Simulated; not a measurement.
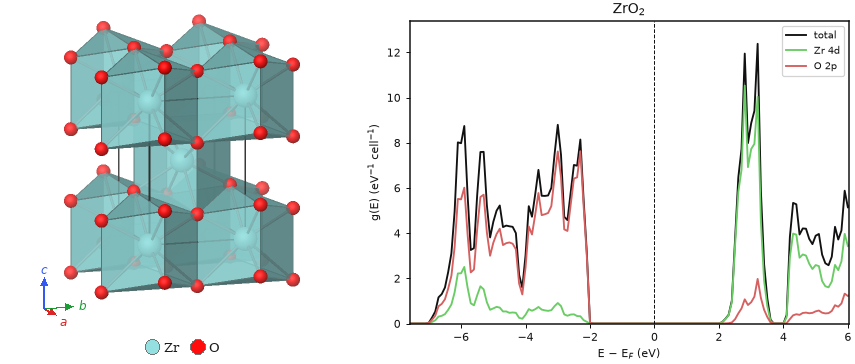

Density of states of ZrO₂, space group P4_2/nmc (No. 137), 6 atoms in the cell, beside the structure. Computed with an electronic-structure code: DFT PBE, scalar-relativistic, plane waves, PAW, no spin polarisation, 6×6×6 k mesh, 420 eV cutoff, Gaussian smearing of 0.02 eV. Energies are counted from the Fermi level. The partial curves are projected on Löwdin-orthogonalised atomic shells.

There is a gap; over the k points computed it is 4.04 eV. By projected weight, the top eV of the valence band is O 2p almost alone; the bottom eV of the conduction band is Zr 4d (90 %). The gap is of charge-transfer type, from anion p to metal d states. The upper group of valence states starts about 4.9 eV under the valence-band top (which lies at −2.0 eV on this axis), with a gap beneath it; it holds about 24 electrons a cell. The tallest peak in the window is at 3.2 eV; by projected weight it is Zr 4d (80 %) and O 2p (15 %).

Timing: a run of the PBE single point behind this (6 atoms in its input) needed 55 s of wall time on one thread of Arm Neoverse V2. The host was shared, and the program was a development build.
